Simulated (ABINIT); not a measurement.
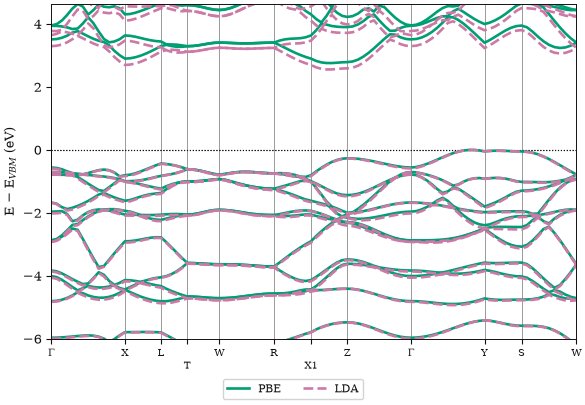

Band structures of SiS2, space group Ibam (No. 72), 6 atoms in the primitive cell (a = 6.18 Å, b = 6.18 Å, c = 6.18 Å, α = 126.51°, β = 78.94°, γ = 126.64°), by two methods on the same cell. Each is counted from its own valence-band top.

How do the methods compare?

PBE gives a gap of 2.76 eV along the path and LDA gives a gap of 2.56 eV along the path. Over the top 3 filled bands the two differ by 0.02 eV on average.

Settings. PBE: JTH PAW PBE v2.0, no spin polarisation, no spin-orbit coupling, 7×7×7 k mesh, 544 eV cutoff, Fermi-Dirac smearing of 0.05 eV (ABINIT 10.8.3 (patched build)). LDA: JTH PAW LDA v2.0, no spin polarisation, no spin-orbit coupling, 7×7×7 k mesh, 544 eV cutoff, Fermi-Dirac smearing of 0.05 eV (ABINIT 10.8.3 (patched build)).

In reduced coordinates of the cell that was run, X is (0.335, 0.335, −0.335), L is (0.5, 0.17, −0.5), T is (0.5, 0, −0.5), W is (0.25, 0.25, −0.75), R is (0, 0.5, −0.5), X1 is (−0.335, 0.665, −0.665), Z is (−0.5, 0.5, −0.5), Y is (0.335, −0.335, −0.335) and S is (0, 0, −0.5). Bands are joined in order of energy. LDA, GGA and most meta-GGA functionals understate gaps.

Wall-clock times with 6 atoms in the input: LDA band structure, 11 min on one thread of Arm Neoverse V2; PBE band structure, 16 min on one thread of Arm Neoverse V1. Launch command: `abinit run.abi > log 2>&1`. This isn't a like-for-like benchmark. The hosts were shared with other jobs.
